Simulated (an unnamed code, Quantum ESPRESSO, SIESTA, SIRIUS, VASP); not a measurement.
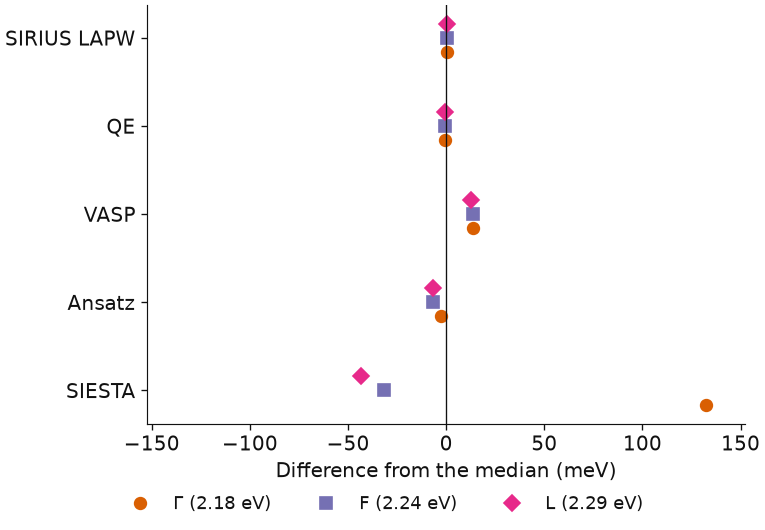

Lowest conduction level at each named k point, counted from the valence-band top at Z, for WS₂, space group R3m (No. 160), 3 atoms in the primitive cell; a = 3.158 Å, c = 18.490 Å (hexagonal axes). Five programs ran PBEsol (no spin polarisation, no spin-orbit coupling) on the same cell and 10×10×10 k mesh. The plot shows each result less the median of the plane-wave and all-electron runs, which the legend gives. In reduced coordinates of the cell that was run, F is (0.5, 0.5, 0), L is (0.5, 0, 0) and Z is (0.5, 0.5, 0.5). The smallest gap over all k points computed is less than these values: 1.01 eV in the unnamed code, from the valence top at Z to the conduction bottom at (0, 0.2, −0.2) in reduced coordinates.

**How well do the programs agree?**

The plane-wave and all-electron programs (unnamed code, VASP, SIRIUS LAPW and Quantum ESPRESSO) agree within 20 meV at these points. SIESTA departs by up to +133 meV (at Γ).

```
         program          kind  valence electrons  Γ (eV)  F (eV)  L (eV)
          SIESTA   local basis                 26   2.310   2.210   2.244
         unnamed   plane waves                 26   2.175   2.235   2.281
            VASP   plane waves                 26   2.191   2.255   2.300
Quantum ESPRESSO   plane waves                 26   2.177   2.241   2.287
     SIRIUS LAPW  all-electron                  –   2.178   2.242   2.288
```

Settings. PseudoDojo 0.4 standard (PBEsol files), Fermi-Dirac smearing of 0.05 eV (SIESTA 5.4.2). Unnamed-code PAW, 420 eV cutoff, Fermi-Dirac smearing of 0.05 eV (unnamed code). VASP PAW PBE potentials, release 64 (W_sv, S), 520 eV cutoff, Fermi-Dirac smearing of 0.05 eV (VASP 6.6.1). GBRV 1.5 PBEsol, 762 eV cutoff, Fermi-Dirac smearing of 0.05 eV (Quantum ESPRESSO 7.5). all-electron FP-LAPW, Fermi-Dirac smearing of 0.05 eV (SIRIUS 7.12.0).

Spin-orbit coupling is left out, which matters for W. LDA, GGA and most meta-GGA functionals understate gaps. The unnamed code and VASP: the PAW data sets were made with another functional. SIESTA: the basis of atomic orbitals isn't converged, which shifts gaps and empty levels.

Run times:

- unnamed code: 8.4 s of wall time on 1 thread of an Intel Xeon at 2.3 GHz, started by `dft run input.yaml --threads 1 --pin off --max-ram 3584MiB --backend cpu --events-out ev --progress --plain --runs-dir out`.

Each run was timed once on a host shared with other jobs, which can slow it. A time includes anything else that the run computed. The unnamed code was a development build.
